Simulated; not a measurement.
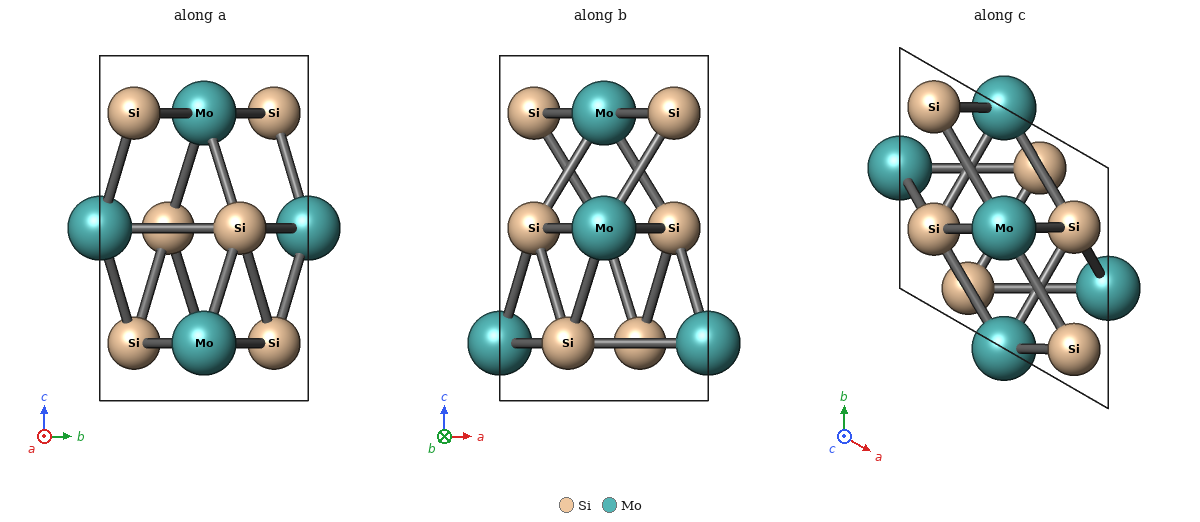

Shown here is a ball-and-stick view of the crystal, taken along the a axis, along the b axis and along the c axis. Atoms at the boundary of the conventional unit cell (the box) are drawn once for each face, edge or corner they touch.

The cell is given by a = 4.58 Å, b = 4.58 Å, c = 6.58 Å, α = 90.00°, β = 90.00°, γ = 120.00°.

Contacts drawn as bonds: Mo–Si up to 3.23 Å, Si–Si up to 2.67 Å (cut-off distances).

Determine the stoichiometry.

Answer. Si2Mo. The cell holds 6 Si, 3 Mo, counting shared atoms by their share.

Determine the space group.

Answer. P6_222 (No. 180), with Si on 6j and Mo on 3d.

Its origin is a structure listed in the Materials Project. Earlier steps of the study, as a rule a relaxation of our own, may have changed the cell and positions, so they can lie some per cent off the listed ones. It was run through an electronic-structure code as a DFT input.

Time and hardware: the r2SCAN single point behind this (18 atoms in its input) took 40 s on 2 threads of Intel Xeon Platinum 8259CL (Skylake/Cascade Lake), with a peak memory of 1.2 GiB. The host was shared, and the program was a development build.
